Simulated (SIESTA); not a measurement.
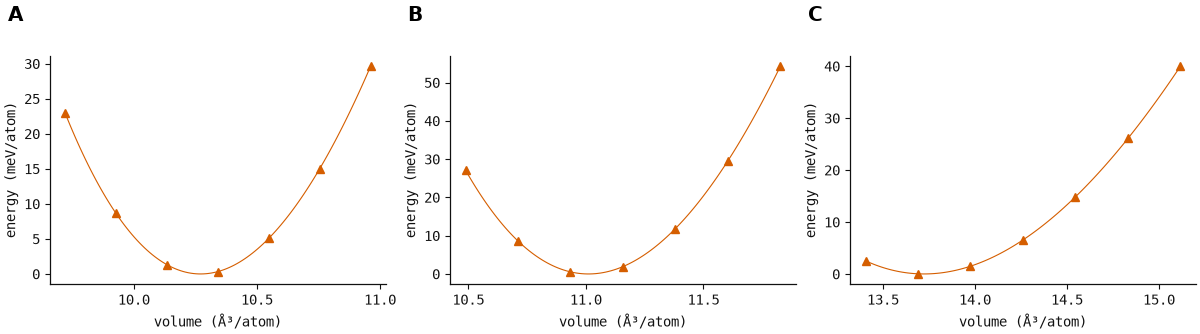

Each panel shows the energy against volume for one of these solids: BeS, F-43m (No. 216); NbC, Fm-3m (No. 225); SiC, P6_3mc (No. 186).

How it was computed, with SIESTA 5.4.2: DFT in numerical atomic orbitals with pseudopotentials, no spin polarisation; energies at scaled volumes of the given cell, shape and fractions fixed, counted from the fit's minimum, third-order Birch-Murnaghan fit. Level: LDA.

Q: Which panel belongs to which solid?

A: A is SiC (energy from 0.33 meV/atom to 29.62 meV/atom, V0 10.27 Å³/atom, B0 228 GPa); B is NbC (energy from 0.54 meV/atom to 54.21 meV/atom, V0 11.01 Å³/atom, B0 323 GPa); C is BeS (energy from 0.03 meV/atom to 39.98 meV/atom, V0 13.72 Å³/atom, B0 106 GPa).

For BeS, limits of the calculation: mulliken charges of long orbitals; short basis over semicore shells.

For NbC, limits of the calculation: mulliken charges of long orbitals.

For SiC, limits of the calculation: mulliken charges of long orbitals; the atomic fractions, and in a volume scan the shape, are frozen while scaling, which makes layered, chain and framework solids too stiff.

Cost: 3 timed runs behind this (LDA equation of state; inputs of 2 to 4 atoms) took 3 to 12 min of wall time each, on one thread of Arm Neoverse V1 or Intel Xeon 6975P-C (Granite Rapids). The hosts were shared, so the times are rough.
